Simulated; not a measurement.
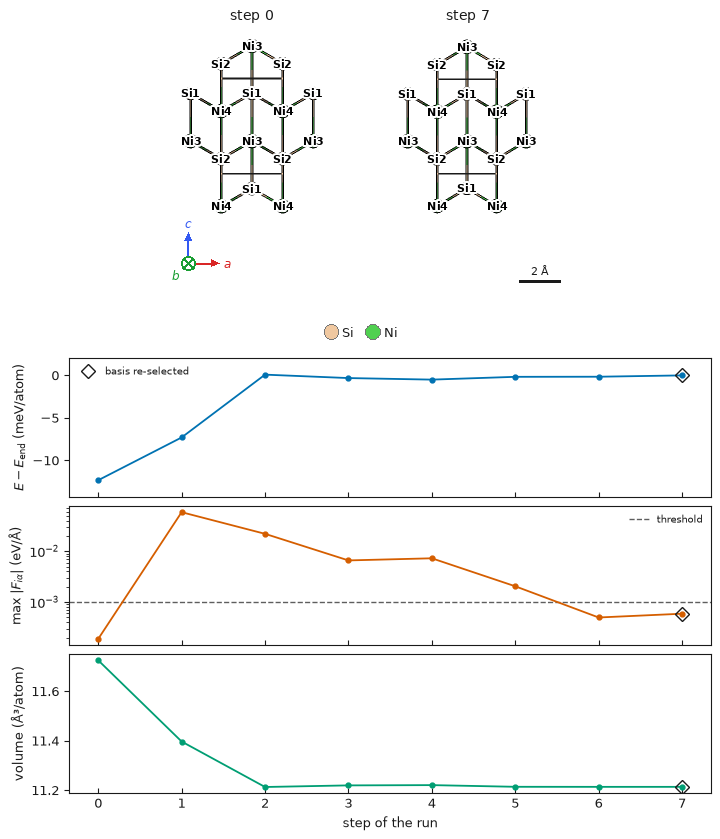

First and last geometry of a relaxation of crystalline SiNi (set up in Pmmn), with the history of the run. Style: ball-and-stick. Shown: the cell of the calculation, along the b axis.

Case: relaxed at 8 GPa.

All numbers below come from DFT PBE, scalar-relativistic, plane waves, PAW. Set-up: plane-wave cutoff 420 eV; k-point mesh 14 × 12 × 10; occupations fermi dirac; smearing width 0.15 eV; target pressure 8 GPa; no spin polarisation; cell and atoms relaxed; force threshold 0.001 eV/Å; at most 60 steps.

**Did the run converge, and what did it change?**

It converged. The largest moves relative to the cell, 0.006 Å, are those of Ni3 and Ni4. Ni4 goes along −c. By element the largest moves are Ni 0.006 Å, Si 0.004 Å. Cell: a 3.043 → 2.939 Å (−3.4 %), b 3.270 → 3.265 Å (−0.2 %), c 4.713 → 4.676 Å (−0.8 %). Volume −4.4 %. Among the contacts that change: Si1–Ni4 2.398 → 2.365 Å, Si1–Ni3 2.362 → 2.341 Å. The space group stays Pmmn (No. 59). Over 6 accepted moves (7 points after the start) the energy rises by 12.3 meV per atom. With the target pressure of 8 GPa, the enthalpy E + pV changes by −13.2 meV per atom. The largest force component goes from 0.00019 to 0.00059 eV/Å. Pressure: 0.00 GPa at the start and 8.01 GPa at the end. The SCF was repeated once at an unchanged geometry on a basis and grid sized afresh for the cell, which shifted the energy by 0.2 meV per atom at most.

| step | E − E(0), meV/atom | largest force component, eV/Å | pressure, GPa | volume, Å³/atom | note |
| --- | --- | --- | --- | --- | --- |
| 0 | 0.00 | 0.0002 | 0.00 | 11.725 |  |
| 1 | 5.03 | 0.0584 | 4.97 | 11.397 |  |
| 2 | 12.41 | 0.0220 | 8.24 | 11.213 |  |
| 3 | 12.01 | 0.0066 | 8.11 | 11.220 |  |
| 4 | 11.82 | 0.0073 | 7.91 | 11.221 |  |
| 5 | 12.15 | 0.0021 | 8.00 | 11.214 |  |
| 6 | 12.16 | 0.0005 | 8.00 | 11.214 |  |
| 7 | 12.32 | 0.0006 | 8.01 | 11.214 | same geometry, new basis |

Limits of the set-up: an element that often carries a moment was run without spin polarisation.

Cost: the PBE cell relaxation behind this (4 atoms in its input) took 1.7 min on 2 threads of Arm Neoverse V1, with a peak memory of 0.61 GiB. Launch command: `dft run input.yaml --threads 2 --pin off --max-ram 7168MiB --backend cpu --events-out ev --progress --plain --runs-dir out`. The host was shared, so the time is rough. The program was a development build.
